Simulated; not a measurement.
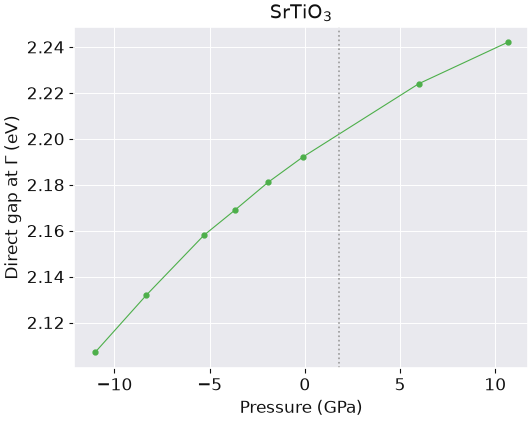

Direct gap at Γ. One run is left out (dotted line).

System: cubic perovskite-type SrTiO₃, space group Pm-3m, 5 atoms in the cell. The cell is scaled uniformly. PBEsol, built-in PAW set, no spin polarisation, no spin-orbit coupling, 7×7×7 k mesh, 420 eV cutoff, Fermi-Dirac smearing of 0.05 eV.

```
 pressure  Γ (eV)  volume (Å³/atom)
−11.0 GPa    2.11             12.62
 −8.3 GPa    2.13             12.39
 −5.3 GPa    2.16             12.15
 −3.7 GPa    2.17             12.03
 −1.9 GPa    2.18             11.91
 −0.1 GPa    2.19             11.79
  6.0 GPa    2.22             11.43
 10.6 GPa    2.24             11.19
```

**What does the missing run, at 1.8 GPa, give?**

A fit through the other points gives 2.20 eV at Γ (a straight line). The run itself gives 2.20 eV, within 0.01 eV of the estimate.

**What is the pressure coefficient?**

A straight line through the points has a slope of +6 at Γ (meV per GPa).

The smallest gap over all k points computed is 1.79, 1.82, 1.86, 1.88, 1.90, 1.92, 1.94, 1.98 and 2.01 eV in turn; it lies up to 0.32 eV under the lowest value plotted. The PAW data sets were made with another functional. LDA, GGA and most meta-GGA functionals understate gaps. A mesh with an odd division misses points of the zone boundary, where a smaller gap can lie.

Cost: 9 timed runs behind this (inputs of 5 atoms) took 2.2 to 14 s of wall time each (median 2.7 s), on 2 threads of Arm Neoverse V1 or Intel Xeon 6975P-C (Granite Rapids). Launch command: `dft run input.yaml --threads 2 --pin off --max-ram 8192MiB --backend cpu --events-out ev --progress --plain --runs-dir out`. The hosts were shared, and the program was a development build.
